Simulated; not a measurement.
```yaml
crystal:
  lattice:
    - [5.93506, 0.00000, 0.00000]
    - [0.00000, 5.93506, 0.00000]
    - [0.00000, 0.00000, 5.93506]
  atoms:
    - { symbol: Ca, position: [0.00000, 0.00000, 0.00000] }
    - { symbol: Ca, position: [0.50000, 0.50000, 0.00000] }
    - { symbol: Ca, position: [0.50000, 0.00000, 0.50000] }
    - { symbol: Ca, position: [0.00000, 0.50000, 0.50000] }
    - { symbol: Se, position: [0.50000, 0.00000, 0.00000] }
    - { symbol: Se, position: [0.00000, 0.50000, 0.00000] }
    - { symbol: Se, position: [0.00000, 0.00000, 0.50000] }
    - { symbol: Se, position: [0.50000, 0.50000, 0.50000] }
```

Space group Fm-3m; started from the measured structure prototype, which need not be the ambient phase.

All numbers below come from DFT, r2SCAN, plane waves, PAW.

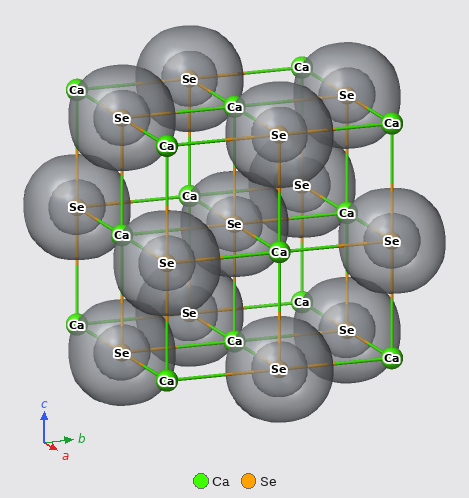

CaSe. Isosurface of the ELF at 0.75 (grey), seen slightly off an axis. Only the valence region is drawn (cores and ρ < 0.01 e/Å³ removed). Sticks mark near contacts.

**What do the ELF domains correspond to?**

The surface consists of four regions wrapped around Se (the valence shell of each), counted in one cell of 8 atoms. Regions shared between cells count once. Along the contacts the grid gives the following. Ca–Se (2.97 Å): the ELF is about 0.40 at the midpoint (an ionic contact with no shared pair).

The r2SCAN single point behind this (2 atoms in its input) took 1.8 s on 4 threads of Intel Xeon Platinum 8488C (Sapphire Rapids), with a peak memory of 0.54 GiB. Launch command: `dft run input.yaml --threads 4 --pin off --max-ram 5529MiB --backend cpu --events-out ev --progress --plain --runs-dir out`. The host was shared with other jobs. The program was a development build.
